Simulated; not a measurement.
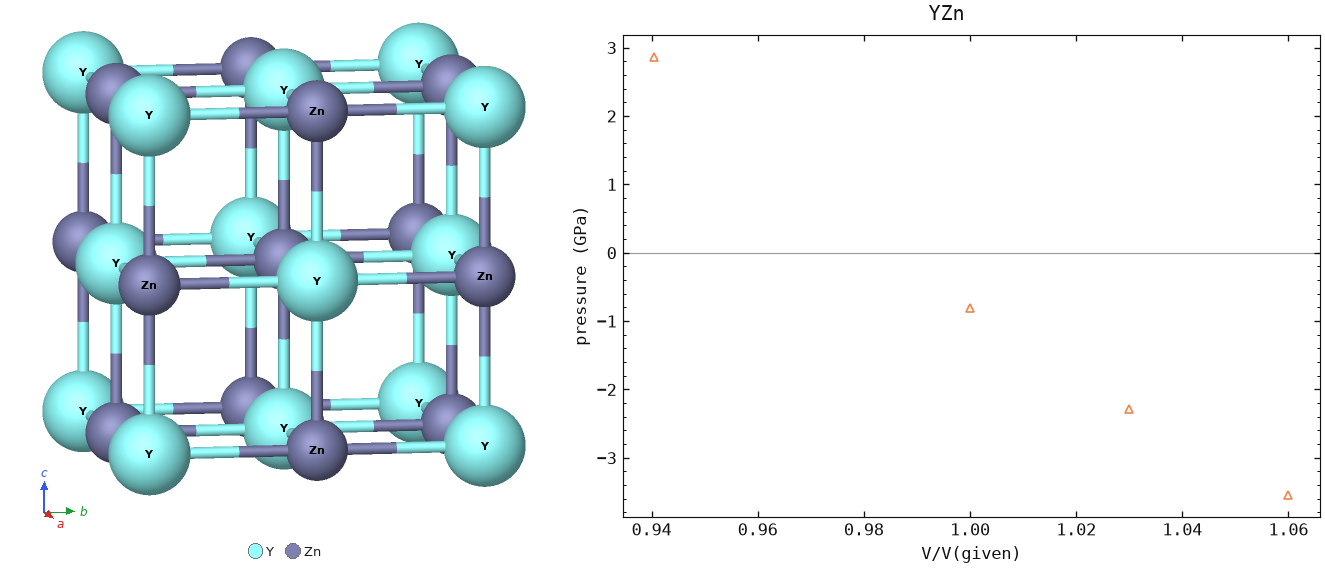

The plot gives the computed pressure against V/V(given) for YZn, space group Fm-3m (No. 225). The conventional cell is drawn beside the plot.

Starting cell:
```
CELL_PARAMETERS angstrom
0.00000 2.96299 2.96299
2.96299 0.00000 2.96299
2.96299 2.96299 0.00000
ATOMIC_POSITIONS crystal
Y 0.00000 0.00000 0.00000
Zn 0.50000 0.50000 0.50000
```

Calculation: periodic Kohn-Sham DFT of a crystal at fixed atoms, scaled to the stated factor times the given cell; pressure positive in compression. Level: r2SCAN.

- method: frozen-core PAW
- relativity: scalar
- k mesh: 11×11×11
- occupations: Fermi–Dirac
- smearing width: 0.05 eV
- wave cutoff: 500 eV
- PAW set: soft_2

V(given) is 26.01 Å³/atom.

The point at V/V(given) 0.970 is left out of the plot. What does the calculation give there?

| V/V(given) | pressure (GPa) |
| --- | --- |
| 0.970 | 0.904 |

Keep in mind: PAW files made with PBE.

Timing: 5 timed runs behind this (inputs of 2 atoms) took 4.9 to 13 s of wall time each (median 5.2 s), on one thread (processor not recorded). The program was a development build.
